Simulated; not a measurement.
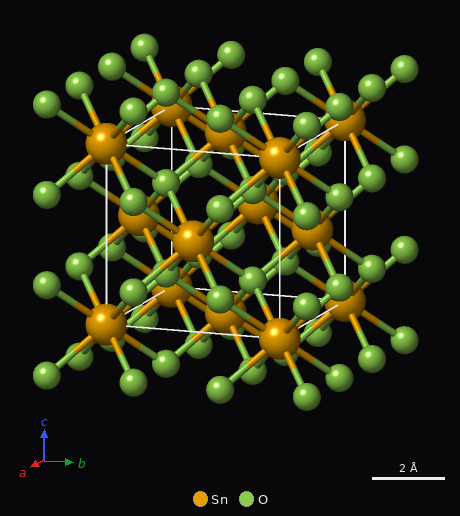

This is a symmetric starting cell of SnO2. The picture is a ball-and-stick view of the conventional cell (4 times the calculation's cell), seen slightly off an axis. Lengths and directions refer to the drawn axes.

The calculation used DFT PBEsol, scalar-relativistic, plane waves, PAW. Set-up: plane-wave cutoff 420 eV; k-point mesh 12 × 12 × 12; occupations gaussian; smearing width 0.1 eV; no spin polarisation.

Change: The cell is strained by +6.1 % along b and +3.1 % across it (volume +12.7 %), the atoms keeping their fractional coordinates. No relaxation follows. The starting cell wasn't computed here and needn't be at equilibrium, so pressure and forces aren't due to the change alone.

Input file:
```yaml
crystal:
  lattice:
    - [0.0, 2.7308899935, 2.6536654935]
    - [2.6536654935, 0.0, 2.6536654935]
    - [2.6536654935, 2.7308899935, 0.0]
  atoms:
    - { symbol: Sn, position: [0.0, 0.0, 0.0] }
    - { symbol: O, position: [0.25, 0.25, 0.25] }
    - { symbol: O, position: [0.75, 0.75, 0.75] }
basis:
  ecutwfc: 420
kpoints:
  mp_grid: { grid: [12, 12, 12] }
hamiltonian:
  xc: pbesol
scf:
  occupations: { method: gaussian, width: 0.1 }
output:
  forces: true
  stress: true
  eigenvalues: true
```

Run as
```bash
dft run input.yaml --threads 1 --pin off --max-ram 1331MiB --backend cpu --events-out ev --progress --plain --runs-dir out
```

**What does the calculation give for the changed structure?**

The pressure is −22.0 GPa (not all of it need come from the change, since the unchanged cell can be under pressure at this level too). The principal stresses (compression positive) are −28.2 GPa along b and −18.9 GPa across it. All forces vanish by symmetry. Near-neighbour distances before and after: O–Sn 2.229 → 2.321 Å. The space group (tolerance 0.01 Å) goes from Fm-3m (No. 225) to I4/mmm (No. 139).

Drawn alike, the variant:

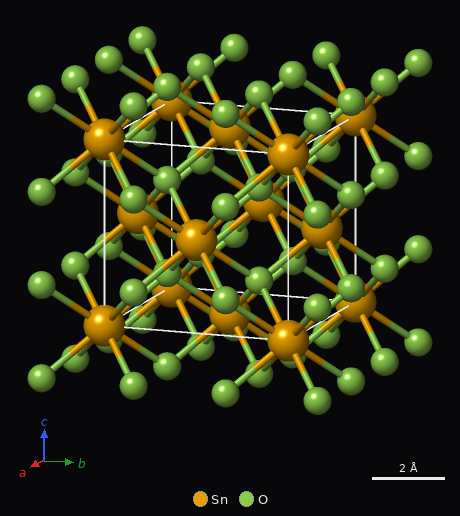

Cost: the PBEsol single point behind this (3 atoms in its input) needed 9.8 s of wall time on one thread (processor not recorded). The program was a development build.
